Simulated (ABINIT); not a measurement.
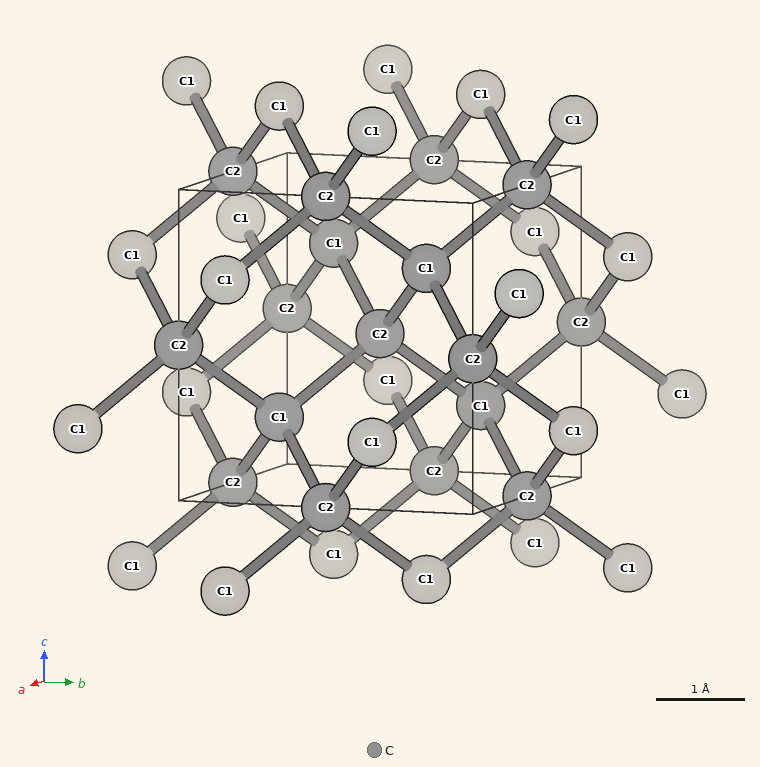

The structure as given in the input (ball-and-stick view of the cell 4 times as large as that of the calculation, set on its symmetry axes, seen slightly off an axis; neighbours outside the cell are drawn fainter; atoms are numbered from 1 in the order of the input).

**C: geometry relaxation (part 1 of 2)**

System: C (Fd-3m, 2 atoms in the cell).
Method: Kohn-Sham DFT of a periodic cell, LDA, PseudoDojo NC SR LDA v0.4.1 standard, no spin polarisation (ABINIT 10.8.3).

The structure derives from an entry of the Crystallography Open Database.

**What the program printed**
```
.Version 10.8.3 of ABINIT
 Symmetries : space group Fd -3 m (#227); Bravais cF (face-center cubic)
================================================================================
 Values of the parameters that define the memory need of the present run
     intxc =       0    ionmov =       2      iscf =       7    lmnmax =       4
     lnmax =       4     mgfft =      30  mpssoang =       2    mqgrid =    3001
     natom =       2  nloc_mem =       1    nspden =       1   nspinor =       1
    nsppol =       1      nsym =      48    n1xccc =    2501    ntypat =       1
    occopt =       3   xclevel =       1
       mpw =        1236          nfft =       27000          nkpt =          47
================================================================================
================================================================================

--------------------------------------------------------------------------------
------------- Echo of variables that govern the present computation ------------
--------------------------------------------------------------------------------
 -outvars: echo values of preprocessed input variables --------
            acell      4.7660140884E+00  4.7660140884E+00  4.7660140884E+00 Bohr
              amu      1.20110000E+01
          chkprim           0
      chksymtnons           0
          dilatmx      1.08000000E+00
             ecut      4.10000000E+01 Hartree
           ecutsm      5.00000000E-01 Hartree
           ionmov           2
              ixc           7
         kptrlatt       10    0    0      0   10    0      0    0   10
          kptrlen      4.76601409E+01
            natom           2
            nband           8
            ngfft          30      30      30
             nkpt          47
            nstep          80
             nsym          48
            ntime          50
           ntypat           1
           occopt           3
          optcell           2
           prtden           0
        prtebands           0
           prteig           0
            prtwf           0
            rprim      0.0000000000E+00  7.0710678120E-01  7.0710678120E-01
                       7.0710678120E-01  0.0000000000E+00  7.0710678120E-01
                       7.0710678120E-01  7.0710678120E-01  0.0000000000E+00
          spgroup         227
           tolmxf      2.00000000E-05
           tolsym      1.00000000E-06
           tolvrs      1.00000000E-12
           tsmear      1.83746611E-03 Hartree
            typat      1  1
           xangst      2.6750550000E+00  2.6750550000E+00  2.6750550000E+00
                       1.7833700000E+00  1.7833700000E+00  1.7833700000E+00
            xcart      5.0551213218E+00  5.0551213218E+00  5.0551213218E+00
                       3.3700808812E+00  3.3700808812E+00  3.3700808812E+00
             xred      7.5000000000E-01  7.5000000000E-01  7.5000000000E-01
                       5.0000000000E-01  5.0000000000E-01  5.0000000000E-01
            znucl        6.00000

================================================================================

 chkinp: Checking input parameters for consistency.

================================================================================
== DATASET  1 ==================================================================

--- !DatasetInfo
iteration_state: {dtset: 1, }
dimensions: {natom: 2, nkpt: 47, mband: 8, nsppol: 1, nspinor: 1, nspden: 1, mpw: 1236, }
cutoff_energies: {ecut:  41.0, pawecutdg:  -1.0, }
electrons: {nelect:   8.00000000E+00, charge:   0.00000000E+00, occopt:   3.00000000E+00, tsmear:   1.83746611E-03, }
meta: {optdriver: 0, ionmov: 2, optcell: 2, iscf: 7, paral_kgb: 0, }
...

 Exchange-correlation functional for the present dataset will be:
  LDA: Perdew-Wang 92 LSD fit to Ceperley-Alder data - ixc=7
  J.P.Perdew and Y.Wang, PRB 45, 13244 (1992)

 Real(R)+Recip(G) space primitive vectors, cartesian coordinates (Bohr,Bohr^-1):
 R(1)=  0.0000000  3.3700809  3.3700809  G(1)= -0.1483644  0.1483644  0.1483644
 R(2)=  3.3700809  0.0000000  3.3700809  G(2)=  0.1483644 -0.1483644  0.1483644
 R(3)=  3.3700809  3.3700809  0.0000000  G(3)=  0.1483644  0.1483644 -0.1483644
 Unit cell volume ucvol=  7.6551017E+01 bohr^3
 Angles (23,13,12)=  6.00000000E+01  6.00000000E+01  6.00000000E+01 degrees

 getcut: wavevector=  0.0000  0.0000  0.0000  ngfft=  30  30  30
         ecut(hartree)=     47.822   => boxcut(ratio)=   2.02426

--- Pseudopotential description ------------------------------------------------
- pspini: atom type   1  psp file is ./C.upf
   6.00000   4.00000  180309                  znucl, zion, pspdat
12 -1012 1 -1 1234                            pspcod,pspxc,lmax,lloc,mmax
     nproj     2     2

   6.96164805E+01                                ecore*ucvol(ha*bohr**3)
--------------------------------------------------------------------------------

================================================================================

=== [ionmov= 2] Broyden-Fletcher-Goldfarb-Shanno method (forces)
================================================================================

--- Iteration: ( 1/50) Internal Cycle: (1/1)
--------------------------------------------------------------------------------

---SELF-CONSISTENT-FIELD CONVERGENCE--------------------------------------------

--- !BeginCycle
iteration_state: {dtset: 1, itime: 1, icycle: 1, }
solver: {iscf: 7, nstep: 80, nline: 4, wfoptalg: 0, }
tolerances: {tolvrs: 1.00E-12, }
...

     iter   Etot(hartree)      deltaE(h)  residm     vres2
 ETOT  1  -12.045287603937    -1.205E+01 2.535E-01 7.344E+01
 ETOT  2  -12.064028109980    -1.874E-02 1.228E-03 2.363E-01
 ETOT  3  -12.064054086384    -2.598E-05 6.060E-05 6.731E-03
 ETOT  4  -12.064054522020    -4.356E-07 4.341E-06 8.002E-06
 ETOT  5  -12.064054522411    -3.910E-10 5.803E-07 3.508E-09
 ETOT  6  -12.064054522411    -7.994E-14 4.096E-08 7.866E-12
 ETOT  7  -12.064054522412    -9.415E-14 6.355E-09 1.997E-14

 At SCF step    7       vres2   =  2.00E-14 < tolvrs=  1.00E-12 =>converged.

 Cartesian components of stress tensor (hartree/bohr^3)
  sigma(1 1)=  3.70859450E-04  sigma(3 2)=  0.00000000E+00
  sigma(2 2)=  3.70859450E-04  sigma(3 1)=  0.00000000E+00
  sigma(3 3)=  3.70859450E-04  sigma(2 1)=  0.00000000E+00

--- !ResultsGS
iteration_state: {dtset: 1, itime: 1, icycle: 1, }
comment   : Summary of ground state results
lattice_vectors:
- [  0.0000000,   3.3700809,   3.3700809, ]
- [  3.3700809,   0.0000000,   3.3700809, ]
- [  3.3700809,   3.3700809,   0.0000000, ]
lattice_lengths: [   4.76601,    4.76601,    4.76601, ]
lattice_angles: [ 60.000,  60.000,  60.000, ] # degrees, (23, 13, 12)
lattice_volume:   7.6551017E+01
convergence: {deltae: -9.415E-14, res2:  1.997E-14, residm:  6.355E-09, diffor: null, }
etotal    :  -1.20640545E+01
entropy   :   0.00000000E+00
fermie    :   4.69851704E-01
cartesian_stress_tensor: # hartree/bohr^3
- [  3.70859450E-04,   0.00000000E+00,   0.00000000E+00, ]
- [  0.00000000E+00,   3.70859450E-04,   0.00000000E+00, ]
- [  0.00000000E+00,   0.00000000E+00,   3.70859450E-04, ]
pressure_GPa:  -1.0911E+01
xred      :
- [  7.5000E-01,   7.5000E-01,   7.5000E-01,  C]
- [  5.0000E-01,   5.0000E-01,   5.0000E-01,  C]
cartesian_forces: # hartree/bohr
- [ -0.00000000E+00,  -0.00000000E+00,  -0.00000000E+00, ]
- [ -0.00000000E+00,  -0.00000000E+00,  -0.00000000E+00, ]
force_length_stats: {min:   0.00000000E+00, max:   0.00000000E+00, mean:   0.00000000E+00, }
...

 Integrated electronic density in atomic spheres:
 ------------------------------------------------
 Atom  Sphere_radius  Integrated_density
    1        2.00000          4.65404065
    2        2.00000          4.69188770

---OUTPUT-----------------------------------------------------------------------

 Cartesian coordinates (xcart) [bohr]
  5.05512132177767E+00  5.05512132177767E+00  5.05512132177767E+00
  3.37008088118512E+00  3.37008088118512E+00  3.37008088118512E+00
 Reduced coordinates (xred)
  7.50000000000000E-01  7.50000000000000E-01  7.50000000000000E-01
  5.00000000000000E-01  5.00000000000000E-01  5.00000000000000E-01
 Cartesian forces (fcart) [Ha/bohr]; max,rms= 0.00000E+00 0.00000E+00 (free atoms)
 -0.00000000000000E+00 -0.00000000000000E+00 -0.00000000000000E+00
 -0.00000000000000E+00 -0.00000000000000E+00 -0.00000000000000E+00
 Gradient of E wrt nuclear positions in reduced coordinates (gred)
  0.00000000000000E+00  0.00000000000000E+00  0.00000000000000E+00
  0.00000000000000E+00  0.00000000000000E+00  0.00000000000000E+00
 Scale of Primitive Cell (acell) [bohr]
  4.76601408837559E+00  4.76601408837559E+00  4.76601408837559E+00
 Real space primitive translations (rprimd) [bohr]
  0.00000000000000E+00  3.37008088118512E+00  3.37008088118512E+00
  3.37008088118512E+00  0.00000000000000E+00  3.37008088118512E+00
  3.37008088118512E+00  3.37008088118512E+00  0.00000000000000E+00
 Unitary Cell Volume (ucvol) [Bohr^3]=  7.65510174894630E+01
 Angles (23,13,12)= [degrees]
  6.00000000000000E+01  6.00000000000000E+01  6.00000000000000E+01
 Lengths [Bohr]
  4.76601408846626E+00  4.76601408846626E+00  4.76601408846626E+00
 Stress tensor in cartesian coordinates (strten) [Ha/bohr^3]
  3.70859450225388E-04  0.00000000000000E+00  0.00000000000000E+00
  0.00000000000000E+00  3.70859450225389E-04  0.00000000000000E+00
  0.00000000000000E+00  0.00000000000000E+00  3.70859450225388E-04
 Total energy (etotal) [Ha]= -1.20640545224115E+01

--- Iteration: ( 2/50) Internal Cycle: (1/1)
--------------------------------------------------------------------------------

---SELF-CONSISTENT-FIELD CONVERGENCE--------------------------------------------

--- !BeginCycle
iteration_state: {dtset: 1, itime: 2, icycle: 1, }
solver: {iscf: 7, nstep: 80, nline: 4, wfoptalg: 0, }
tolerances: {tolvrs: 1.00E-12, }
...

     iter   Etot(hartree)      deltaE(h)  residm     vres2
 ETOT  1  -12.064108105740    -1.206E+01 2.005E-01 2.276E+00
 ETOT  2  -12.064355943262    -2.478E-04 1.188E-06 9.329E-03
 ETOT  3  -12.064356659517    -7.163E-07 2.428E-07 3.213E-04
 ETOT  4  -12.064356680052    -2.053E-08 2.030E-08 1.968E-07
 ETOT  5  -12.064356680062    -9.802E-12 5.783E-10 1.408E-10
 ETOT  6  -12.064356680061     1.208E-13 7.002E-11 1.384E-13

 At SCF step    6       vres2   =  1.38E-13 < tolvrs=  1.00E-12 =>converged.

 Cartesian components of stress tensor (hartree/bohr^3)
  sigma(1 1)= -1.44983666E-04  sigma(3 2)=  0.00000000E+00
  sigma(2 2)= -1.44983666E-04  sigma(3 1)=  0.00000000E+00
  sigma(3 3)= -1.44983666E-04  sigma(2 1)=  0.00000000E+00

--- !ResultsGS
iteration_state: {dtset: 1, itime: 2, icycle: 1, }
comment   : Summary of ground state results
lattice_vectors:
- [  0.0000000,   3.3325861,   3.3325861, ]
- [  3.3325861,   0.0000000,   3.3325861, ]
- [  3.3325861,   3.3325861,   0.0000000, ]
lattice_lengths: [   4.71299,    4.71299,    4.71299, ]
lattice_angles: [ 60.000,  60.000,  60.000, ] # degrees, (23, 13, 12)
lattice_volume:   7.4024269E+01
convergence: {deltae:  1.208E-13, res2:  1.384E-13, residm:  7.002E-11, diffor: null, }
etotal    :  -1.20643567E+01
entropy   :   0.00000000E+00
fermie    :   4.94027453E-01
cartesian_stress_tensor: # hartree/bohr^3
- [ -1.44983666E-04,   0.00000000E+00,   0.00000000E+00, ]
- [  0.00000000E+00,  -1.44983666E-04,   0.00000000E+00, ]
- [  0.00000000E+00,   0.00000000E+00,  -1.44983666E-04, ]
pressure_GPa:   4.2656E+00
xred      :
- [  7.5000E-01,   7.5000E-01,   7.5000E-01,  C]
- [  5.0000E-01,   5.0000E-01,   5.0000E-01,  C]
cartesian_forces: # hartree/bohr
- [ -0.00000000E+00,  -0.00000000E+00,  -0.00000000E+00, ]
- [ -0.00000000E+00,  -0.00000000E+00,  -0.00000000E+00, ]
force_length_stats: {min:   0.00000000E+00, max:   0.00000000E+00, mean:   0.00000000E+00, }
...

 Integrated electronic density in atomic spheres:
 ------------------------------------------------
 Atom  Sphere_radius  Integrated_density
    1        2.00000          4.76775707
    2        2.00000          4.78404897

---OUTPUT-----------------------------------------------------------------------

 Cartesian coordinates (xcart) [bohr]
  4.99887913635116E+00  4.99887913635115E+00  4.99887913635116E+00
  3.33258609090077E+00  3.33258609090077E+00  3.33258609090077E+00
 Reduced coordinates (xred)
  7.50000000000000E-01  7.50000000000000E-01  7.50000000000000E-01
  5.00000000000000E-01  5.00000000000000E-01  5.00000000000000E-01
 Cartesian forces (fcart) [Ha/bohr]; max,rms= 0.00000E+00 0.00000E+00 (free atoms)
 -0.00000000000000E+00 -0.00000000000000E+00 -0.00000000000000E+00
 -0.00000000000000E+00 -0.00000000000000E+00 -0.00000000000000E+00
 Gradient of E wrt nuclear positions in reduced coordinates (gred)
  0.00000000000000E+00  0.00000000000000E+00  0.00000000000000E+00
  0.00000000000000E+00  0.00000000000000E+00  0.00000000000000E+00
 Scale of Primitive Cell (acell) [bohr]
  4.71298844752781E+00  4.71298844752781E+00  4.71298844752781E+00
 Real space primitive translations (rprimd) [bohr]
  0.00000000000000E+00  3.33258609090077E+00  3.33258609090077E+00
  3.33258609090077E+00  0.00000000000000E+00  3.33258609090077E+00
  3.33258609090077E+00  3.33258609090077E+00  0.00000000000000E+00
 Unitary Cell Volume (ucvol) [Bohr^3]=  7.40242690784938E+01
 Angles (23,13,12)= [degrees]
  6.00000000000000E+01  6.00000000000000E+01  6.00000000000000E+01
 Lengths [Bohr]
  4.71298844752781E+00  4.71298844752781E+00  4.71298844752781E+00
 Stress tensor in cartesian coordinates (strten) [Ha/bohr^3]
 -1.44983666439924E-04  0.00000000000000E+00  0.00000000000000E+00
  0.00000000000000E+00 -1.44983666439922E-04  0.00000000000000E+00
  0.00000000000000E+00  0.00000000000000E+00 -1.44983666439931E-04
 Total energy (etotal) [Ha]= -1.20643566800614E+01

 Difference of energy with previous step (new-old):
           Absolute (Ha)=-3.02158E-04
           Relative     =-2.50458E-05

--- Iteration: ( 3/50) Internal Cycle: (1/1)
--------------------------------------------------------------------------------

---SELF-CONSISTENT-FIELD CONVERGENCE--------------------------------------------
```

Launch command: `mpirun --bind-to none -np 4 abinit run.abi > log 2>&1`.
